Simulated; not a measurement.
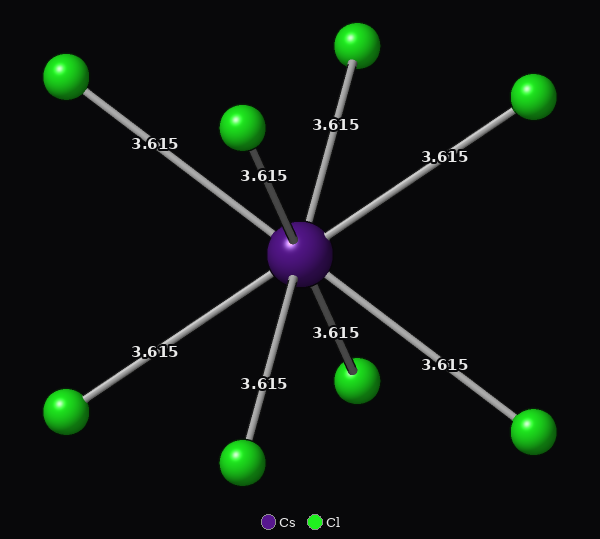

The surroundings of site Cs1 (at 0.000, 0.000, 0.000) in CsCl in space group Pm-3m, with bond lengths in Å.

Source of the atomic positions: coordinates from a relaxation with the program, DFT, HSE06, plane waves, PAW.

```yaml
crystal:
  lattice:
    - [4.17479, 0.00000, 0.00000]
    - [0.00000, 4.17479, 0.00000]
    - [0.00000, 0.00000, 4.17479]
  atoms:
    - { symbol: Cs, position: [0.00000, 0.00000, 0.00000] }
    - { symbol: Cl, position: [0.50000, 0.50000, 0.50000] }
```

Bond valence s = exp((R0 − d)/b), R0 fitted to published crystal structures with b = 0.37 Å; R0 in Å: Cs+–Cl 2.781.

Calculate the bond-valence sum of Cs1 from the bonds drawn.

Answer. 8 × 0.105 = 0.84 v.u., against a formal valence of 1: underbonded (bonds long for this ion) by 0.16.

And over the whole structure?

Answer.
```
site              x, y, z  formal valence  bond-valence sum  difference
 Cs1  0.000, 0.000, 0.000              +1              0.84       -0.16
 Cl1  0.500, 0.500, 0.500              −1              0.84       -0.16
```

These sums include all anions within 5 Å. The global instability index (root mean square of the differences over all atoms) is 0.16 v.u.: moderate strain, common in real structures.

Timing: the HSE06 relaxation behind this (2 atoms in its input) took 36 s on 2 threads of Arm Neoverse V2, with a peak memory of 0.9 GiB. The command was `dft run input.yaml --threads 2 --pin off --max-ram 2211MiB --backend cpu --events-out ev --progress --plain --runs-dir out`. The host was shared, so the time is rough. The program was a development build.
